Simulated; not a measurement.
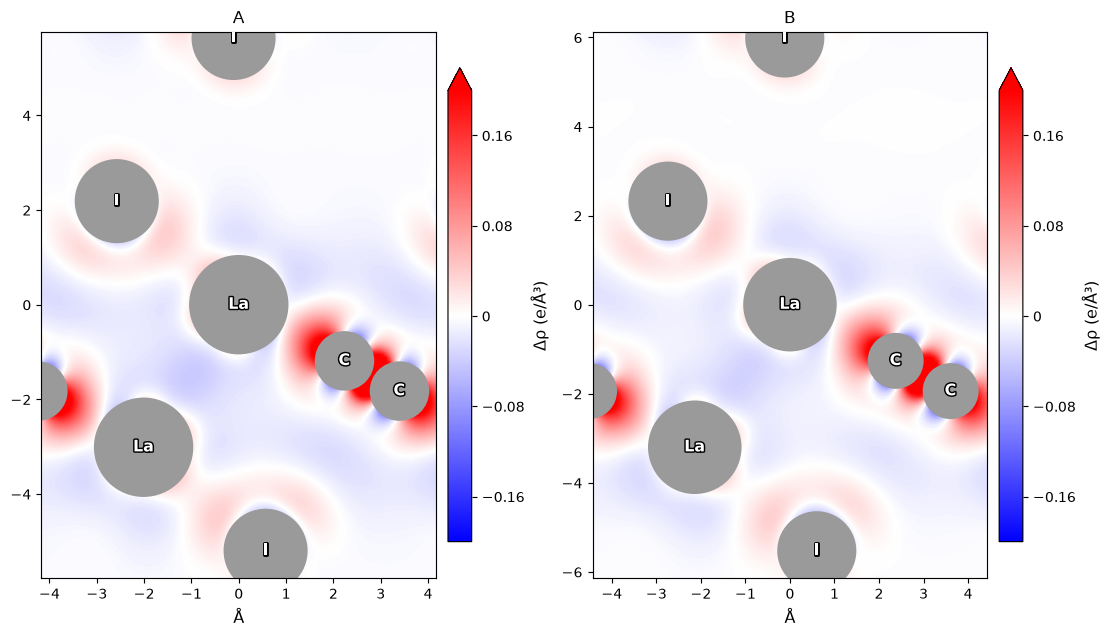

LaCI: deformation density on the (010) plane of the conventional cell at two volumes, with the same fractional coordinates and one colour scale. Grey discs cover the cores.

Space group C2/m. The cell comes from a database of computed structures, not from a measurement.

Level of theory: DFT PBE, scalar-relativistic, plane waves, PAW.

**Which panel is the larger cell, by how much, and what changes?**

B is the larger cell: B has 120 % of the volume of A.
The pressure is −0.4 GPa in A and −7.5 GPa in B.
The rearranged charge is 0.20 e an atom in A and 0.21 e in B.
The scaled cell isn't relaxed: forces reach 3.0 eV/Å.

Run times: 80 s (base cell) and 79 s (scaled cell), on 2 threads of Arm Neoverse N1, with other jobs on the host.
